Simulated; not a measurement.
## Electronic structure of Al15FeP16 (cell with a defect) in real space

```
Fe Al P
1.0
    -5.50734    5.50734   -5.50734
     5.50734   -5.50734   -5.50734
    -5.50734   -5.50734    5.50734
Fe Al P
1 15 16
Direct
  0.50000 0.25000 0.25000
  0.25044 0.25000 0.49938
  0.00000 0.25000 0.75000
  0.74938 0.00044 0.25000
  0.74938 0.25000 0.00044
  0.50000 0.00044 0.49938
  0.25062 0.00062 0.75106
  0.00000 0.75000 0.25000
  0.00106 0.00062 0.00062
  0.74956 0.74894 0.49956
  0.50000 0.75000 0.75000
  0.25044 0.49938 0.25000
  0.25062 0.75106 0.00062
  0.99894 0.49956 0.49956
  0.74956 0.49956 0.74894
  0.50000 0.49938 0.00044
  0.50000 0.00407 0.25000
  0.25013 0.00013 0.50017
  0.99997 0.99983 0.74997
  0.74987 0.75003 0.25000
  0.75017 0.00013 0.00013
  0.50000 0.75003 0.49987
  0.24983 0.74997 0.74997
  0.00003 0.49987 0.25000
  0.99997 0.74997 0.99983
  0.74593 0.49593 0.49593
  0.50000 0.49987 0.75003
  0.25407 0.25000 0.25000
  0.25013 0.50017 0.00013
  0.00003 0.25000 0.49987
  0.74987 0.25000 0.75003
  0.50000 0.25000 0.00407
```

Spin-polarised.

Level of theory: DFT PBE, scalar-relativistic, plane waves, PAW.

The density is the valence pseudo-density of a PAW calculation; it isn't the true density close to the nuclei.

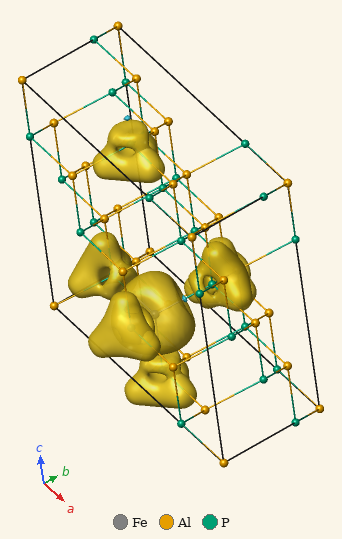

Figure 1. Isosurfaces of the magnetisation density (up minus down) at +0.015 (yellow) and −0.015 e/Å³ (cyan), seen slightly off an axis. Sticks mark near contacts.

> Describe the spin distribution.

The spin density sits on Fe: +3.3 μB in one cell of 32 atoms, with smaller moments on other sites: P (up to +0.09 μB): a single local moment. The cell of the calculation (32 atoms) carries 5.0 μB of net spin moment.

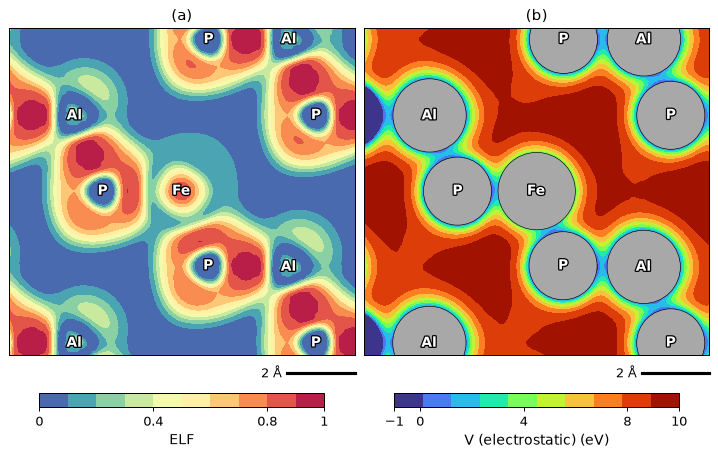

Figure 2. (a) ELF; (b) electrostatic potential (local pseudopotential plus Hartree) felt by an electron on the (001) plane of the calculation cell. Grey discs cover the atomic cores in the potential map.

> Read the bonding off the picture.

The plane passes through Fe, Al and P nuclei. Fe–P (2.35 Å): the ELF peaks at about 0.90 in the valence shell of P, 0.8 Å from its nucleus, and is about 0.60 at the midpoint. Al–P (2.39 Å): the ELF peaks at about 0.95 between the atoms: a shared electron pair. The features right at Fe lie inside the PAW spheres, where the map follows smoothed inner orbitals and isn't to be read closely. Outside the cores the potential energy rises away from the atoms and is highest about 2.2 Å from the nearest atoms; its zero is arbitrary.

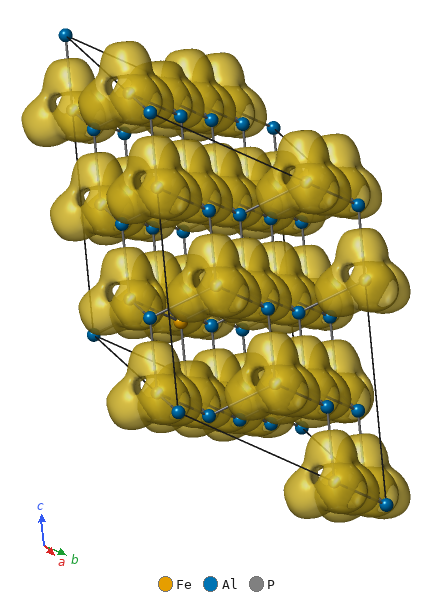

Figure 3. Isosurface of the ELF at 0.75 (yellow), seen at an oblique angle. Core shells and regions of very low density are left out. Sticks mark near contacts.

> What do the ELF domains correspond to?

The ELF exceeds this value in 16 regions on P in which the atom's valence shell and bonds are merged, counted in one cell of 32 atoms. Regions shared between cells count once. Profiles from the grid: Al–P (2.38 Å): the ELF peaks at about 0.95 between the atoms, as expected for localised, covalent bonding.

> Metal or insulator at this level of theory?

It is gapped, with a Kohn–Sham gap of 0.51 eV on the k-point mesh (the band edges may lie off the mesh, which would make the gap smaller).

Timing: a run of the PBE relaxation behind this (32 atoms in its input) took 60 s of wall time on 4 threads of Arm Neoverse V1, with a peak memory of 1.6 GiB. Launch command: `dft run input.yaml --threads 4 --pin off --max-ram 6144MiB --backend cpu --events-out ev --progress --plain --runs-dir out`. The host was shared with other jobs. The program was a development build.
